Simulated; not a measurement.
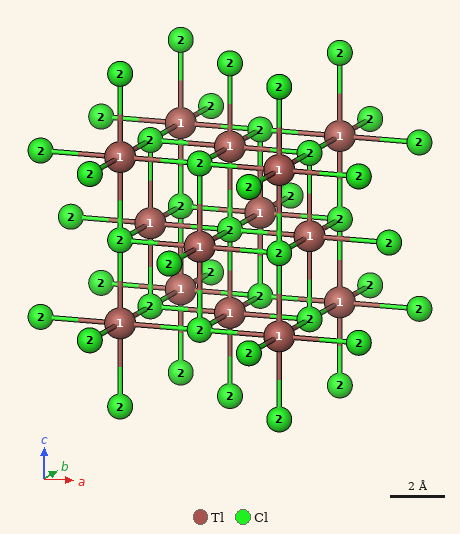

The starting point is solid TlCl (built on the database structure type). A ball-and-stick model of the conventional cell (4 times the calculation's cell), seen slightly off an axis. Lengths and directions refer to the drawn axes.

Theory: DFT, PBE, plane waves, PAW. Settings: plane-wave cutoff 420 eV; k-point mesh 8 × 8 × 8; occupations fermi dirac; smearing width 0.02 eV; no spin polarisation.

Change: The cell is strained by 0.0 % along c and −4.8 % across it (volume −9.4 %), the atoms keeping their fractional coordinates. No relaxation follows.

Input
```yaml
crystal:
  lattice:
    - [0.0, 3.0260668496, 3.1799777739]
    - [3.0260668496, 0.0, 3.1799777739]
    - [3.0260668496, 3.0260668496, 0.0]
  atoms:
    - { symbol: Tl, position: [0.0, 0.0, 0.0] }
    - { symbol: Cl, position: [0.5, 0.5, 0.5] }
kpoints:
  mp_grid: { grid: [8, 8, 8] }
  band_path:
    path:
      - [0.0, 0.0, 0.0]
      - [0.5, 0.0, 0.5]
      - [0.625, 0.25, 0.625]
      - [0.375, 0.375, 0.75]
      - [0.5, 0.5, 0.5]
      - [0.5, 0.25, 0.75]
      - [0.0, 0.0, 0.5]
    npoints: 1
hamiltonian:
  xc: pbe
scf:
  occupations: { method: fermi_dirac, width: 0.02 }
  n_extra_bands: 4
output:
  forces: true
  stress: true
  eigenvalues: true
  write_density: true
  write_potential: true
  elf: true
  volumetric_format: npy
```

Command:
```bash
dft run input.yaml --threads 4 --pin off --max-ram 4608MiB --backend cpu --events-out ev --progress --plain --runs-dir out
```

**What does the calculation give for the changed structure?**

Energy change: +72.7 meV per atom. Pressure: 1.8 GPa before, 5.3 GPa after. The principal stresses (compression positive) are 3.0 GPa along c and 6.4 GPa across it. All forces vanish by symmetry. The band gap: 2.28 eV before, 1.83 eV after. Among the bonded contacts that change: Cl–Tl 3.180 → 3.026 to 3.180 Å. The space group (tolerance 0.01 Å) goes from Fm-3m (No. 225) to I4/mmm (No. 139).

Drawn alike, the variant:

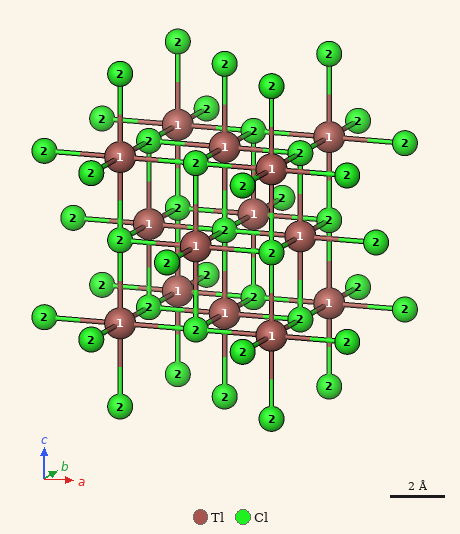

Cost: of two timed runs behind this (PBE single point; inputs of 2 atoms), the shorter needed 0.88 s of wall time and the longer 1.2 s, on 4 threads of AMD EPYC 7B13 (Zen 3). The hosts were shared, and the program was a development build.
